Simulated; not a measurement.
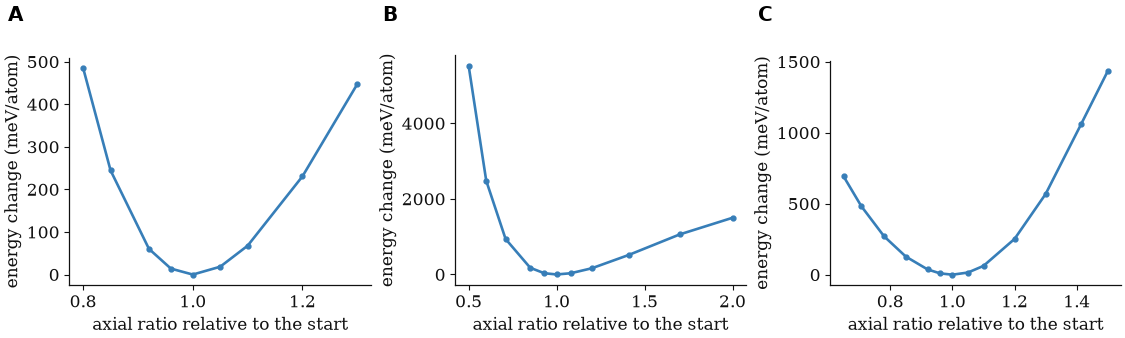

Each panel shows the energy change against relative axial ratio for one of these solids: SiC, F-43m (No. 216), 10.3 Å³/atom, path tetragonal; SiO₂, P4_2/mnm (No. 136), 7.8 Å³/atom, path tetragonal; ZnS, F-43m (No. 216), 19.8 Å³/atom, path trigonal.

Computed with an electronic-structure code: deformation of a crystal at fixed volume, lengths along the axis scaled against those across it, fractional coordinates fixed, by plane-wave density functional theory with PAW datasets, free energies less that of the undisturbed cell, pressure positive in compression; scalar-relativistic. Level: r2SCAN, no spin polarisation.

> Which panel belongs to which solid?

A is SiO₂ (energy change from 0 meV/atom to 485 meV/atom); B is ZnS (energy change from 0 meV/atom to 5521 meV/atom); C is SiC (energy change from 0 meV/atom to 1435 meV/atom).

For SiC, limits of the calculation: gap closes along the scan on a mesh chosen for the insulator.

For SiO₂, limits of the calculation: the atomic fractions, and in a volume scan the shape, are frozen while scaling, which makes layered, chain and framework solids too stiff.

For ZnS, limits of the calculation: atoms far too close at some points of the scan; gap closes along the scan on a mesh chosen for the insulator; reference crystal is not relaxed.

Run times: 33 of the runs behind this (r2SCAN single point; inputs of 2 to 6 atoms) took 3.9 to 21 s of wall time each (median 9.2 s), on one thread of various Intel Xeon processors. Launch command: `dft run input.yaml --threads 1 --pin off --max-ram 2560MiB --backend cpu --events-out ev --progress --plain --runs-dir out`. The hosts were shared, so the times are rough. The program was a development build.
